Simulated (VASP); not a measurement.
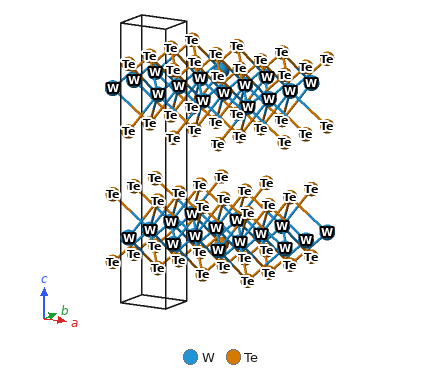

System Te₂W (space group P6_3/mmc, No. 194); source of the atomic positions: a cell listed in the Materials Project, as set up for an electronic-structure calculation.

Bonds are taken as Te–W below 3.1 Å. The graph is simplified in the usual way: terminal and isolated atoms are pruned, two-connected atoms become edges.

Q: What kind of net remains, and which atoms are its nodes?

A: A binodal (3,6)-connected, two-periodic (layers) net: Te is a 3-connected node; W is a 6-connected node, in the ratio 2:1.

Q: Which named net is it?

A: It is the net of the trigonal-prismatic layers of 2H-MoS2.

Q: How do the layers lie?

A: The layers lie parallel to (001).

Q: Give the point symbol of each node (shortest cycle at each angle).

A: Te: 4³; W: 4³·6¹².

The simplified net, drawn on the atoms' positions. Nodes are coloured by element. One layer is drawn. Short stubs are edges that leave the cut-out.

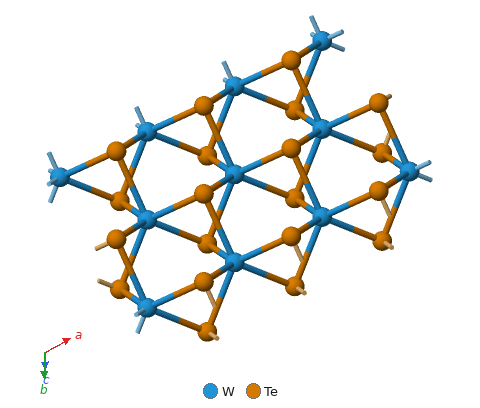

Run time: the PBE single point behind this (6 atoms in its input) took 2.2 min on one MPI rank of Intel Xeon Platinum 8488C (Sapphire Rapids). Command: `mpirun -np 1 vasp_std > vasp.out`. The host was shared with other jobs, which can slow a run.
